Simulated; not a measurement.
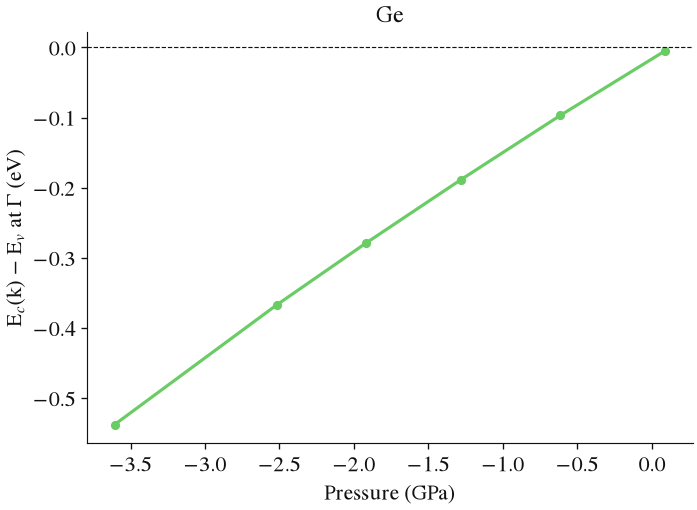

Lowest conduction level at Γ, counted from the valence-band top at Γ. A negative value at Γ means that the s-like level, then filled, lies under the p-like triplet: the bands are inverted and there is no gap.

System: diamond-type Ge, space group Fd-3m, 2 atoms in the primitive cell. The cell is scaled uniformly. Level of theory: LDA, built-in PAW set, no spin polarisation, no spin-orbit coupling, 10×10×10 k mesh, 420 eV cutoff, Fermi-Dirac smearing of 0.05 eV.

**How does this level move from −3.6 GPa to 0.1 GPa?**

Γ rises by 0.54 eV.

**What is the pressure coefficient?**

A straight line through the points has a slope of +144 at Γ (meV per GPa).

The values:
| pressure | Γ (eV) | volume (Å³/atom) |
| --- | --- | --- |
| −3.6 GPa | −0.54 | 23.54 |
| −2.5 GPa | −0.37 | 23.09 |
| −1.9 GPa | −0.28 | 22.86 |
| −1.3 GPa | −0.19 | 22.64 |
| −0.6 GPa | −0.10 | 22.41 |
| 0.1 GPa | 0.00 | 22.18 |

The PAW data sets were made with another functional. Spin-orbit coupling is left out, which matters for Ge. Measured Ge has an indirect gap, with the conduction bottom at L. Measured Ge has a positive gap at its own volume; this functional understates it.

Time and hardware: 6 timed runs behind this (inputs of 2 atoms) took 2.7 to 28 s of wall time each (median 3.1 s), on one thread of Arm Neoverse V1 or Arm Neoverse V2. Launch command: `dft run input.yaml --threads 1 --pin off --max-ram 3072MiB --backend cpu --events-out ev --progress --plain --runs-dir out`. The hosts were shared with other jobs. The program was a development build.
